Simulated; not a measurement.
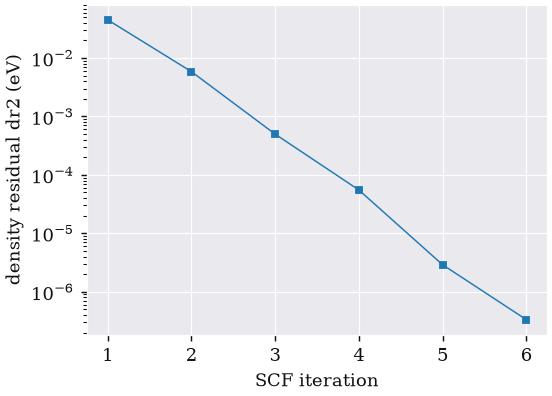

Plot: SCF iterations of a calculation: density residual dr2. InSe (P1, 8 atoms in the cell); the program, DFT PBEsol, scalar-relativistic, plane waves, PAW; cutoff 420 eV, 8×8×8 k-mesh, Gaussian smearing of 0.05 eV. The starting density is a sum of atomic densities corrected by a trained network.

It did not finish: the time limit cut it off after 6 iterations. The residual is still falling at the last step (down to 3 × 10⁻⁷). From the first spectrum the program read the system as an insulator and chose the Resta preconditioner. The residual starts near 0.05 and ends near 3 × 10⁻⁷ eV.

A run of the PBEsol single point behind this was stopped at its time limit after 2.4 min of wall time on one thread of Intel Xeon Gold 6455B (Sapphire Rapids). Shared host; development build.
